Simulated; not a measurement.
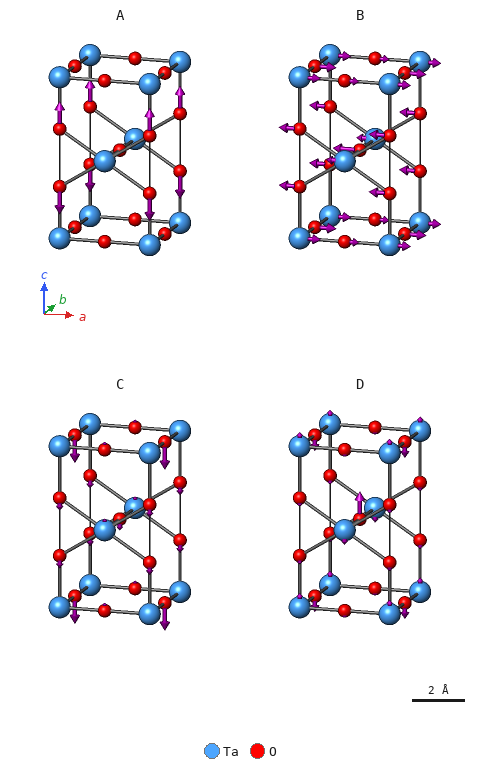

Four optical modes of crystalline Ta₂O₅ at the zone centre, in no order. The purple arrows are the displacements of the atoms (eigenvector over the root of the mass), of arbitrary overall length and sign. The picture is a ball-and-stick view of the cell of the calculation, seen slightly off an axis.

The calculation used an electronic-structure code, DFT PBEsol, scalar-relativistic, plane waves, PAW. Set-up: plane-wave cutoff 420 eV; k-point mesh 10 × 10 × 6; occupations fixed; no spin polarisation.

Frequencies are those without the non-analytic (LO–TO) term.

Rank the modes by frequency, softest first.

Answer. C (142i cm⁻¹), B (103 cm⁻¹), D (208 cm⁻¹), A (772 cm⁻¹). C, B₁u: The Ta (1a) atoms hardly move; the O (1e) and O (2q) and O (1h) sublattices move against the Ta (1d) and O (1b) sublattices, along c; the kinetic energy is shared as O 87 %, Ta 13 %. B, B₃u: The O (1h) and O (2q) and Ta (1d) sublattices move against the O (1e) and Ta (1a) and O (1b) sublattices, along a; it mainly bends the O–Ta bonds; the kinetic energy is shared as Ta 69 %, O 31 %. D, B₁u: The O (1h) and Ta (1a) sublattices move against the O (1e) and Ta (1d) and O (2q) and O (1b) sublattices, along c; it mainly bends the O–Ta bonds; the kinetic energy is shared as Ta 54 %, O 46 %. A, A_g: The Ta (1d) and Ta (1a) and O (1h) and O (1b) and O (1e) atoms stay at rest; all motion is along c; atoms of one kind move against one another, with no net shift of their sublattice. Not drawn: 3 imaginary levels (395i cm⁻¹, 293i cm⁻¹, 272i cm⁻¹), so the structure is unstable.

The PBEsol phonon run behind this took 12 min of wall time on 2 threads of Intel Xeon Platinum 8488C (Sapphire Rapids), with a peak memory of 3.7 GiB. Command: `dft run input.yaml --threads 2 --pin off --max-ram 7168MiB --backend cpu --events-out ev --progress --plain --runs-dir out`. The host was shared, so the time is rough. The program was a development build.
